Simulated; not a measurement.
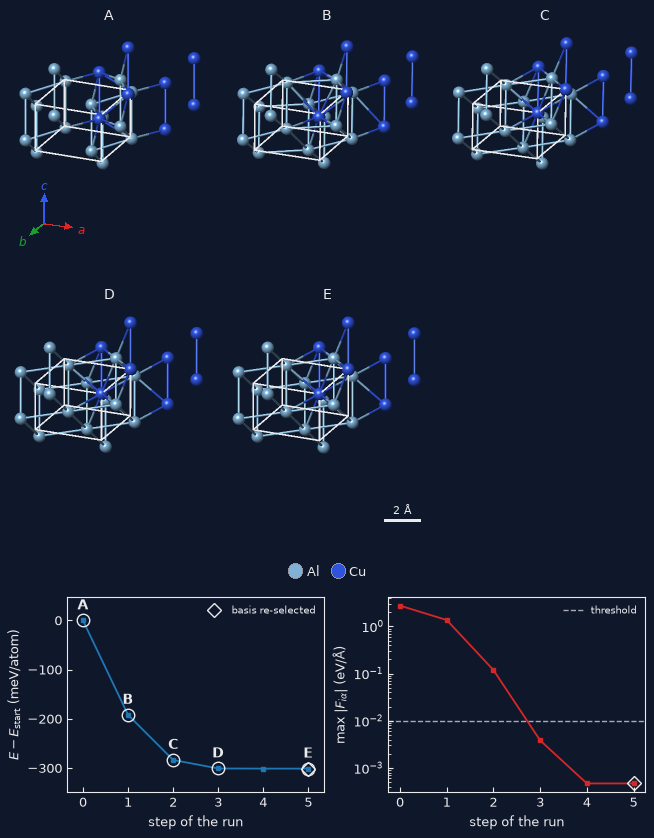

Frames of a relaxation of crystalline Al₂Cu (set up in P1), marked on the history of the run. Style: ball-and-stick. Shown: the cell of the calculation, repeated 2 × 2 × 2 with one cell outlined, from a free direction.

Case: all atoms moved at random, sigma 0.15 Å for each component; relaxed back.

The calculation used DFT PBEsol, scalar-relativistic, plane waves, PAW. Settings: plane-wave cutoff 420 eV; k-point mesh 8 × 8 × 12; occupations gaussian; smearing width 0.15 eV; no spin polarisation; cell and atoms relaxed; force threshold 0.01 eV/Å; at most 80 steps.

### What happens along the run?

The atom that moves furthest relative to the cell is an Al atom (0.32 Å roughly along [2 1 −3]). By element the largest moves are Al 0.32 Å, Cu 0.26 Å. The volume changes by +0.1 %, with a = b 4.084 → 4.092 Å (+0.2 %), c 2.846 → 2.839 Å (−0.3 %). Some distances before and after: Al–Cu 2.884 → 2.491 Å, Al–Al 3.251 → 2.893 Å, Al–Cu 2.147 → 2.491 Å, Al–Cu 2.810 → 2.490 Å. The space group (tolerance 0.01 Å) goes from P1 (No. 1) to P4/mmm (No. 123). The energy falls by 301 meV per atom in 4 accepted moves (5 points after the start). Largest force component: 2.7 eV/Å at the start, 0.00047 eV/Å at the end. The pressure goes from 9.16 to 0.00 GPa. The SCF was repeated once at an unchanged geometry on a basis and grid sized afresh for the cell, which shifted the energy by less than 0.05 meV per atom at most. The run took 4 min on 1 thread of Arm Neoverse V2, with other jobs on the host, peak memory 0.61 GiB. Energy changes below include the shifts from bases selected anew. From step 0 to 1: Al atoms move most (0.13 Å), volume −1.8 %, energy −192 meV per atom. From step 1 to 2: an Al atom moves most (0.19 Å), volume −1.6 %, energy −91.6 meV per atom. From step 2 to 3: an Al atom moves most (0.02 Å), volume +3.7 %, energy −17.3 meV per atom. From step 3 to 5: volume −0.1 %, energy −0.3 meV per atom.

```tsv
step	E − E(0), meV/atom	largest force component, eV/Å	pressure, GPa	volume, Å³/atom	note
0	0.00	2.7440	9.16	15.826	
1	-191.82	1.3622	5.10	15.548	
2	-283.42	0.1191	4.07	15.299	
3	-300.73	0.0038	-0.13	15.871	
4	-301.03	0.0005	-0.01	15.849	
5	-301.04	0.0005	0.00	15.849	same geometry, new basis
```
